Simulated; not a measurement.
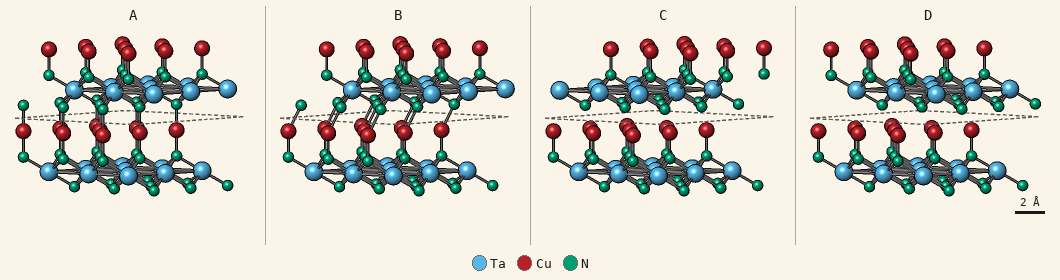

A scan of a crystal of TaCuN₂ (R-3m) along one coordinate. The picture is a ball-and-stick view of the layers on both sides of the dashed plane, seen from the side, nearly along that plane.

Level of theory: DFT PBEsol, scalar-relativistic, plane waves, PAW. Settings: plane-wave cutoff 420 eV; k-point mesh 12 × 12 × 2; occupations gaussian; smearing width 0.03 eV; no spin polarisation. Energies (free energies at the smearing named) are counted from the relaxed crystal.

Q: Which coordinate changes from frame to frame?

A: The crystal above a cut along the (0 0 1) plane of the conventional cell (between a plane of Cu below and one of N above, 1.83 Å apart) is slid rigidly by fractions of an in-plane lattice vector 5.41 Å long (a generalised stacking fault). In the frames the slip is 0.00 (A), 0.167 (B), 0.417 (C), 0.833 (D). One cut stands in each cell, which starts 17.3 Å high; nothing is relaxed, and the dashed outline marks the cut. Their energies are 0 mJ/m², 556 mJ/m², 1275 mJ/m², 588 mJ/m².

Time and hardware: 11 of the runs behind this (PBEsol single point; inputs of 12 atoms) needed 18 to 53 s of wall time each (median 51 s), on 2 threads of Arm Neoverse V1. The hosts were shared, so the times are rough. The program was a development build.
